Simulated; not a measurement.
Read the following structure.

```
Ba Ti O
1.0
     3.95349    0.00000    0.00000
     0.00000    3.95349    0.00000
     0.00000    0.00000    3.95349
Ba Ti O
1 1 3
Direct
  0.50000 0.50000 0.50000
  0.00000 0.00000 0.00000
  0.50000 0.00000 0.00000
  0.00000 0.50000 0.00000
  0.00000 0.00000 0.50000
```

### What crystal do these data define?

Its composition is BaTiO$_{3}$. It is primitive cubic, space group Pm-3m (No. 221). It belongs to the family called cubic perovskite. The cell has 5 atoms, namely 1 Ba, 1 Ti, 3 O. The polyhedra are TiO6 octahedra; they share corners. Ba sits among twelve O in a cuboctahedral arrangement at 2.80 Å. Ti is surrounded by six O in an octahedral arrangement at 1.98 Å. About every O there are four Ba and two Ti in a distorted octahedral arrangement (2.80 Å to Ba, 1.98 Å to Ti). The bonds build a three-dimensional framework.

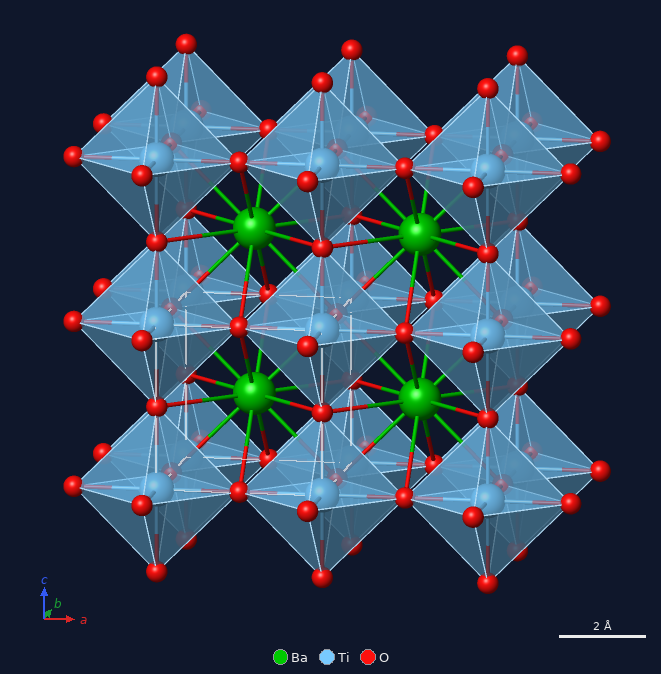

An orthographic polyhedral view of the structure, slightly off an axis. The solid frame is a single conventional unit cell within a 2×1×2 block. Some neighbours outside the box are added. Colours: barium green, titanium blue, oxygen red.

Note that this is a structure as deposited in the Crystallography Open Database, scaled to 96.1 % of the listed volume, and that it hasn't been relaxed. It went into a calculation with the program.

At this level of theory the cell isn't at rest (compressed, at 6 GPa), so its distances can differ from those at equilibrium, the more so the softer the solid.

The run behind this (10 atoms in its input) needed 69 s of wall time on one thread (processor not recorded). The program was a development build.
